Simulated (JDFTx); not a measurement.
**A series of single points on CsH**

System: CsH (2 atoms in the cell).
Method: Kohn-Sham DFT of a periodic cell, PBE, PseudoDojo-SR-PBE-0.5-standard, no spin polarisation (JDFTx 1.7.0 (patched build)).

The 7 runs differ only in the geometry, by an even scaling of the cell at fixed fractional positions. The structure derives from a Materials Project entry.

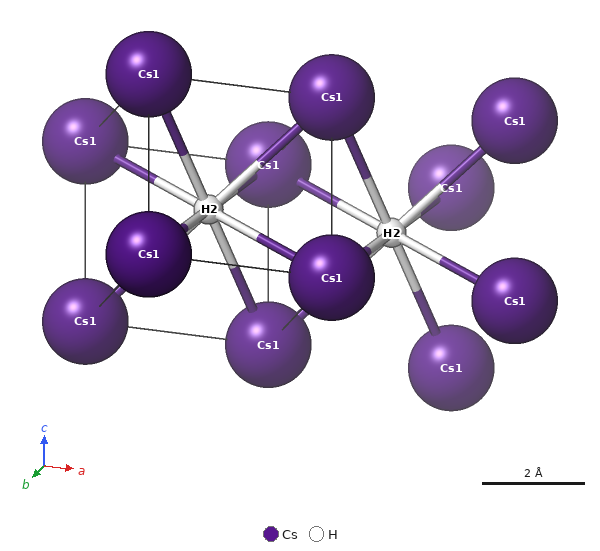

Figure 1. The structure of run 4 (ball-and-stick view of the cell of the calculation, repeated 2 × 1 × 1, seen at an oblique angle; atoms are numbered from 1 in the order of the input).

### Input of run 4
```
lattice \
    7.2157463725     0.0000000000     0.0000000000 \
    0.0000000000     7.2157463725     0.0000000000 \
    0.0000000000     0.0000000000     7.2157463725
coords-type Lattice
ion Cs     0.0000000000     0.0000000000     0.0000000000 1
ion H      0.5000000000     0.5000000000     0.5000000000 1

ion-species pseudo/Cs.upf
ion-species pseudo/H.upf
elec-cutoff 36
elec-ex-corr gga-PBE
kpoint-folding 7 7 7
elec-smearing Fermi 0.0018374661
elec-n-bands 10
electronic-SCF nIterations 100 energyDiffThreshold 1e-08
electronic-minimize nIterations 30 energyDiffThreshold 1e-7
forces-output-coords Cartesian

dump-name run.$VAR
dump End Ecomponents EigStats BandEigs Kpoints Forces Stress ElecDensity Dtot KEdensity
```

Command:
```bash
jdftx -c 1 -i CsH.in -o CsH.out
```

Lattice vectors (Å) and fractional positions of run 4:
```
   3.818409    0.000000    0.000000
   0.000000    3.818409    0.000000
   0.000000    0.000000    3.818409
Cs  0.000000  0.000000  0.000000
H   0.500000  0.500000  0.500000
```

Run 2 differs from it as follows:
```diff
-    7.2157463725     0.0000000000     0.0000000000 \
-    0.0000000000     7.2157463725     0.0000000000 \
-    0.0000000000     0.0000000000     7.2157463725
+    7.1182243316     0.0000000000     0.0000000000 \
+    0.0000000000     7.1182243316     0.0000000000 \
+    0.0000000000     0.0000000000     7.1182243316
```

### Results, with one run withheld

| run | volume per atom (Å³) | free energy per atom, from the lowest run given (meV) | pressure (GPa) | gap on the mesh (eV) |
| --- | --- | --- | --- | --- |
| 1 | 26.166 | 8.82 | 1.26 | 3.21 |
| 2 | 26.723 | ? | ? | ? |
| 3 | 27.280 | 2.36 | 0.60 | 3.13 |
| 4 | 27.837 | 0.72 | 0.33 | 3.07 |
| 5 | 28.393 | 0.00 | 0.08 | 3.02 |
| 6 | 28.950 | 0.11 | −0.15 | 2.97 |
| 7 | 29.507 | 0.96 | −0.35 | 2.92 |

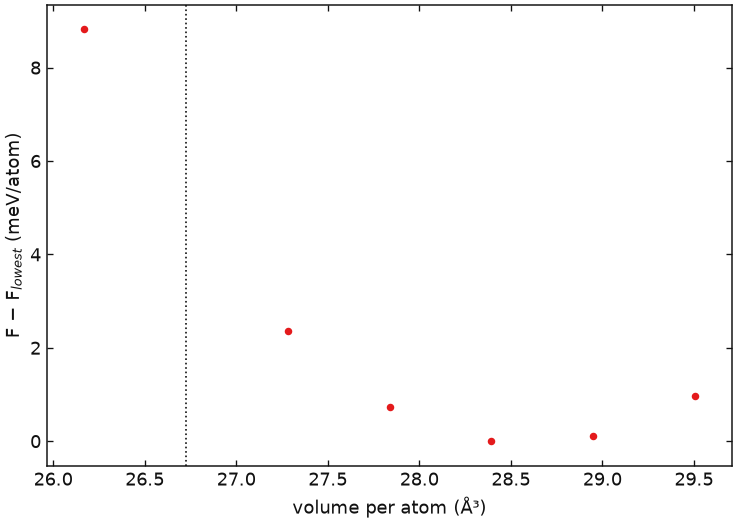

Figure 2. Free energy per atom of the runs given; the dotted line marks run 2.

What should run 2 give?

A cubic polynomial in V^(−2/3) (the Birch–Murnaghan form), fitted to the 6 runs given, misses them by under 0.01 meV per atom. With x = V^(−2/3) − 0.10849 Å⁻², it reads F = 0.44441 + 641.41 x + 2.0819e+05 x² + 3.7668e+05 x³ (meV per atom). At run 2 it gives 5.02 meV per atom, and the run itself gives 5.02. The slope of the fit gives a pressure −dF/dV of 0.92 GPa there, and the run prints 0.92 GPa. The fit has its minimum at 28.594 Å³ per atom, where V d²F/dV² gives 11.8 GPa: the bulk modulus at this level, since symmetry fixes the shape and the positions. The gap on the mesh goes, without turning, from 3.21 eV in run 1 to 2.92 eV in run 7; run 2 has 3.19 eV. These are gaps of this functional on this mesh, which can miss the band edges; they aren't the measured gap.

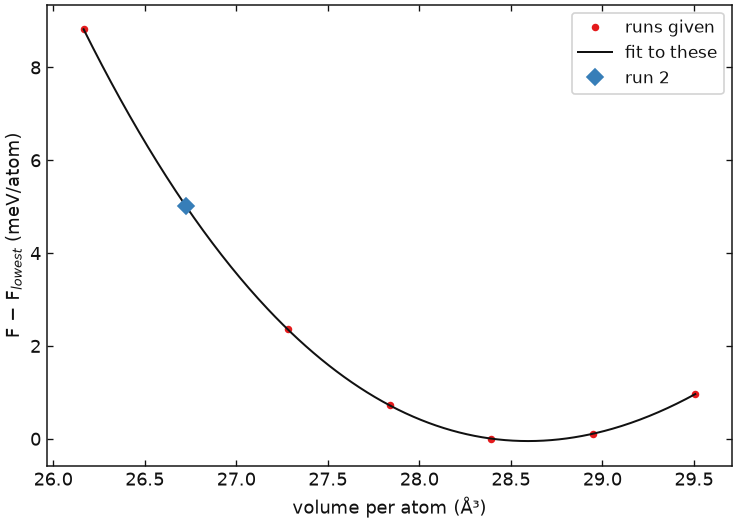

Figure 3. The fit and the withheld run.

### Some lines of the output (run 2)
```
[...]
unit cell volume = 360.674
     Etot =      -21.0328486116703743
        F =      -21.0328486116703743
	HOMO-LUMO gap: +0.117284
	Optical gap  : +0.117691 at state 19 ( [ +0.428571 +0.428571 +0.428571 ] spin 0 )
```

Notes on the run: WARNING: large normalization error in atomic orbital 2s (integral: 0.961980). Points of doubt noted for this run: empty levels loose.

Cost: 7 timed runs behind this (PBE equation of state; inputs of 2 atoms) took 68 to 74 s of wall time each (median 71 s), on one thread of Arm Neoverse N1. The hosts were shared with other jobs, which can slow a run.
